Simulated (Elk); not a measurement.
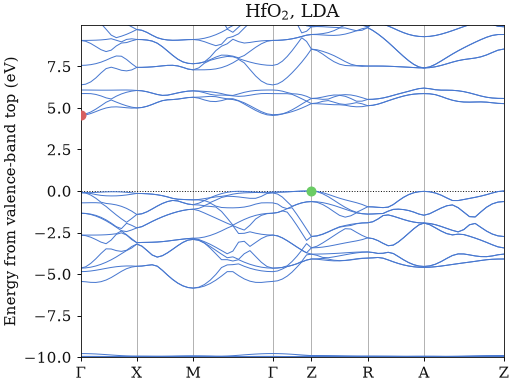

Band structure of HfO₂, space group P4_2/nmc (No. 137), 6 atoms in the cell (a = 3.558 Å, c = 5.172 Å (tetragonal axes)). Computed with Elk 11.2.3 (patched build): LDA, all-electron APW+lo, no spin polarisation, no spin-orbit coupling, 8×8×5 k mesh. Energies are counted from the top of the valence band. The path runs straight from each named point to the next.

The bands leave a gap. The gap along this path is 4.55 eV and indirect, from the valence-band top at Z to the conduction-band bottom at Γ; the smallest direct gap is 4.62 eV, at Γ. At A the top valence band lies only 0.02 eV lower. Two bands meet at the valence-band top at Z: it is doubly degenerate (spin aside). The top valence band spans 1.0 eV and the lowest conduction band 1.3 eV. The direct gaps are 6.08 eV at R, 5.26 eV at Z and 4.62 eV at Γ.

Spin-orbit coupling is left out, which matters for Hf. LDA, GGA and most meta-GGA functionals understate gaps. The usual form of HfO2 is monoclinic.

Run time: the LDA band structure behind this (6 atoms in its input) took 3.3 min of wall time on 8 threads of Intel Xeon at 2.5 GHz (Skylake/Cascade Lake). The command was `OMP_NUM_THREADS=8 elk`. The host was shared, so the time is rough.
